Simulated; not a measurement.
TiBrO: several calculations on one system

Part 1: Relaxation

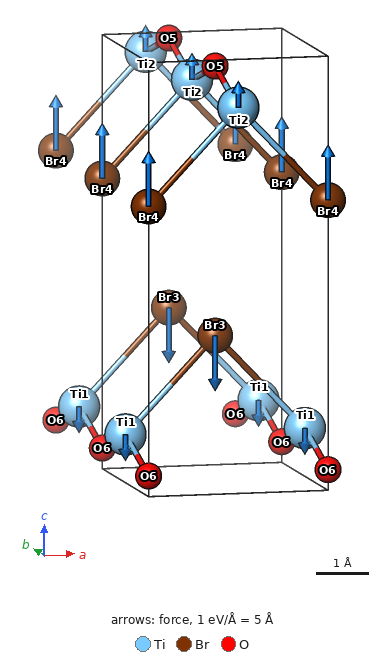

Starting geometry of crystalline TiBrO (set up in Pmmn) with the computed forces as blue arrows. The picture is a ball-and-stick view of the cell of the calculation, repeated 1 × 2 × 1 with one cell outlined, seen slightly off an axis.

Case: volume × 1.03, shape and atoms relaxed.

Computed with an electronic-structure code, DFT PBE+U+D3(BJ), scalar-relativistic, plane waves, PAW. Set-up: plane-wave cutoff 420 eV; k-point mesh 8 × 8 × 4; occupations gaussian; smearing width 0.02 eV; U Ti 4.0 eV; collinear spin; cell relaxed at fixed volume; force threshold 0.01 eV/Å; at most 30 steps.

### Is this structure relaxed? If not, where do the atoms go?

It isn't relaxed: the largest force vector, on Br atoms, is 0.22 eV/Å. The atoms end up moving mostly along the starting forces (cosine between the two patterns 0.99). The largest moves relative to the cell, 0.066 Å, are those of Br3 and Br4. Br4 goes along +c. Largest moves by element: Br 0.066 Å, Ti 0.023 Å, O 0.011 Å. The drawn cell changes at constant volume: a 3.611 → 3.586 Å (−0.7 %), b 3.848 → 3.816 Å (−0.8 %), c 8.583 → 8.714 Å (+1.5 %). Some distances before and after: Ti1–Br3 2.615 → 2.596 Å, Ti1–O5 2.262 → 2.244 Å, Ti1–O6 2.000 → 1.983 Å. The space group stays Pmmn (No. 59). Over 5 accepted moves (7 points after the start) the energy falls by 3.5 meV per atom. The largest force component goes from 0.22 to 0.002 eV/Å. Pressure: −2.55 GPa at the start and −0.64 GPa at the end. At 2 points the geometry stayed and the basis and grid were re-selected for the new cell (energy shift of 0.1 meV per atom at most each time). Cost: 2.6 min on 2 threads of Arm Neoverse V2 (shared host), peak memory 0.97 GiB.

Part 2: Relaxation

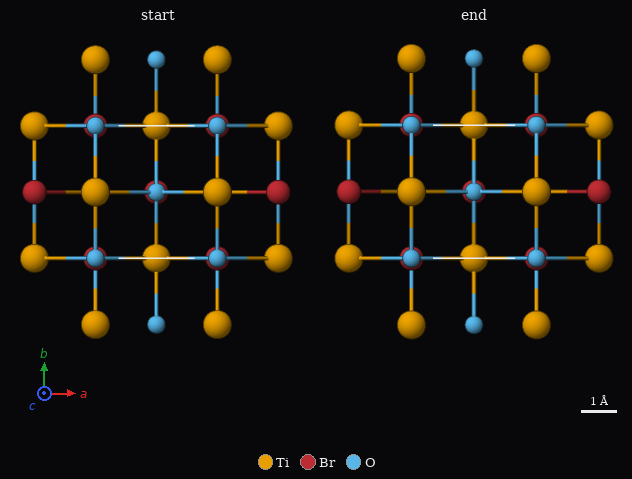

The structure of solid TiBrO (set up in Pmmn) before (left) and after (right) a relaxation, at one scale.

Style: ball-and-stick. Shown: the cell of the calculation, along the c axis.

Computed with DFT PBE+U+D3(BJ), scalar-relativistic, plane waves, PAW. (plane-wave cutoff 420 eV; k-point mesh 8 × 8 × 4; occupations gaussian; smearing width 0.02 eV; U Ti 4.0 eV; collinear spin; cell and atoms relaxed; force threshold 0.005 eV/Å; at most 80 steps)

Q: What changed between the two?

A: After 6 accepted moves (8 points after the start) the energy has fallen by 12.8 meV per atom. Largest force component: 0.4 eV/Å at the start, 0.0013 eV/Å at the end. Pressure: 3.39 GPa at the start and 0.00 GPa at the end. At 2 points the geometry stayed and the basis and grid were re-selected for the new cell (energy shift of 0.9 meV per atom at most each time). The largest moves relative to the cell, 0.063 Å, are those of O atoms. By element the largest moves are O 0.063 Å, Br 0.030 Å, Ti 0.003 Å. Cell: a 3.487 → 3.576 Å (+2.5 %), b 3.787 → 3.810 Å (+0.6 %), c 8.529 → 8.499 Å (−0.4 %). Volume +2.8 %. Among the contacts that change: Br–Ti 2.544 → 2.589 Å, Ti–Ti 3.193 → 3.224 Å, O–Ti 1.952 → 1.980 Å, O–Ti 2.245 → 2.239 Å. Among the angles between lasting bonds that change: O–Ti–O 101.9° → 105.9°, Ti–O–Ti 101.9° → 105.9°, O–Ti–O 151.8° → 148.3°. The space group stays Pmmn (No. 59).

Part 3: A change

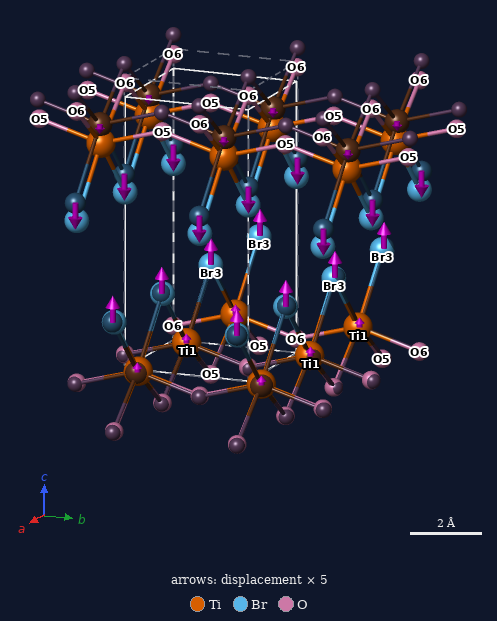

A crystal of TiBrO (set up in Pmmn), drawn pale, and a changed version of it, drawn solid. The purple arrows show how the atoms are displaced (without the part that the change of the cell carries along), magnified 5 times. A ball-and-stick model of the cell of the calculation, repeated 2 × 2 × 1 with one cell outlined, seen slightly off an axis.

Method: DFT PBE+U+D3(BJ), scalar-relativistic, plane waves, PAW. (plane-wave cutoff 420 eV; k-point mesh 8 × 8 × 4; occupations gaussian; smearing width 0.02 eV; U Ti 4.0 eV; collinear spin)

### What was done to the structure, and with what result?

The volume is changed by −9.0 %. The cell's shape and the atoms are relaxed at that volume. Energy change: +20.5 meV per atom. Pressure: 0.0 GPa before, 4.5 GPa after. The absolute magnetisation per cell goes from 2.15 to 2.13 μB (net moment 2.00 and 2.00 μB). Cell: a 3.576 → 3.520 Å (−1.6 %), b 3.810 → 3.776 Å (−0.9 %), c 8.499 → 7.927 Å (−6.7 %). Volume −9.0 %. The largest moves relative to the cell, 0.16 Å, are those of Br atoms. By element the largest moves are Br 0.16 Å, Ti 0.06 Å, O 0.03 Å. Among the bonded contacts that change: Br–Ti 2.589 → 2.551 Å, O–Ti 2.239 → 2.214 Å, O–Ti 1.980 → 1.961 Å. The space group stays Pmmn (No. 59).
